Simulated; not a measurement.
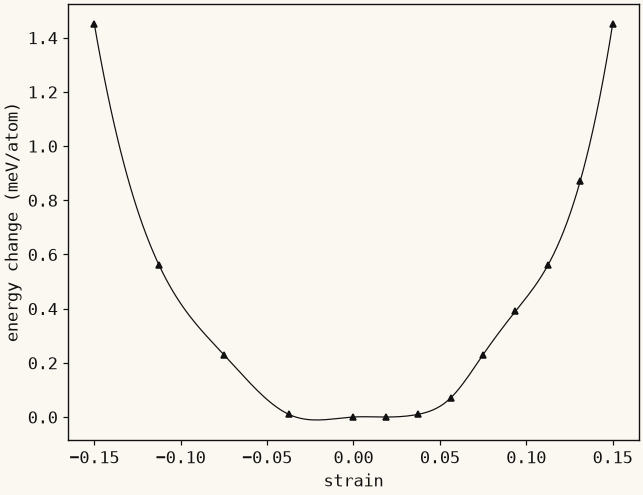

The figure shows the energy change against strain.

Method: homogeneous strain of a crystal along one Voigt pattern with engineering shear, fractional coordinates fixed, by plane-wave density functional theory with PAW datasets, free energies less that of the undisturbed cell, pressure positive in compression; scalar-relativistic. Level: r2SCAN, no spin polarisation.

Question: For which of these solids was it computed?
A. HfN, F-43m (No. 216), 14.6 Å³/atom, strain pattern [1, 0, 0, 0, 0, 0]
B. SnO₂, P4_2/mnm (No. 136), 12.1 Å³/atom, strain pattern [1, 1, 0, 0, 0, 0]
C. Sn, I4/mmm (No. 139), 29.5 Å³/atom, strain pattern [0, 0, 0, 0, 0, 1]

Answer: C, Sn: energy change from 0.00 meV/atom to 1.45 meV/atom. The others give: SnO₂, energy change from 0 meV/atom to 141 meV/atom; HfN, energy change from 0 meV/atom to 349 meV/atom.

For HfN, limits of the calculation: no spin polarisation, a magnetic state may lie lower.

For Sn, limits of the calculation: reference crystal is not relaxed.

Cost: 26 of the runs behind this (r2SCAN single point) needed 5.9 to 94 s of wall time each (median 21 s), on 1 to 2 threads of various AMD EPYC, Arm Neoverse and Intel Xeon processors. The hosts were shared, and the program was a development build.
